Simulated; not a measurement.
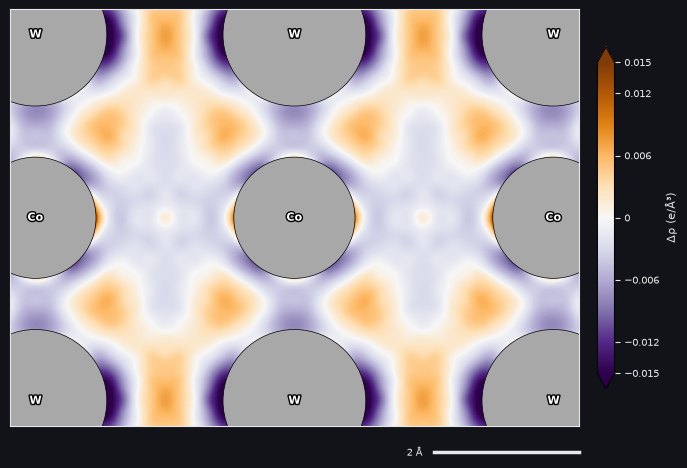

Co3W. Difference of the valence pseudo-densities of two functionals at the same geometry, on the (101) plane of the calculation cell: one of PBEsol and r2SCAN less the other.

Space group Pm-3m; a structure from a database of computed crystals, not necessarily the ambient phase; spin-polarised.

Both computed with an electronic-structure code (plane waves, PAW), on the same k-point mesh. Grey discs cover the atomic cores.

Which was subtracted from which, and what does the map show?

Answer. It is r2SCAN less PBEsol. Against PBEsol, r2SCAN gives less density around Co (−0.005 e/Å³ on average at 1.0 Å from the nucleus), less density around W (−0.006 e/Å³ on average at 1.1 Å from the nucleus) and a change of −0.006 e/Å³ at the midpoint of Co–W.

Wall-clock times with 4 atoms in the input: PBEsol single point, 40 s; r2SCAN single point, 1.8 min. They ran on one thread of Arm Neoverse V1. Each time covers all that its run computed. The hosts were shared, and the program was a development build.
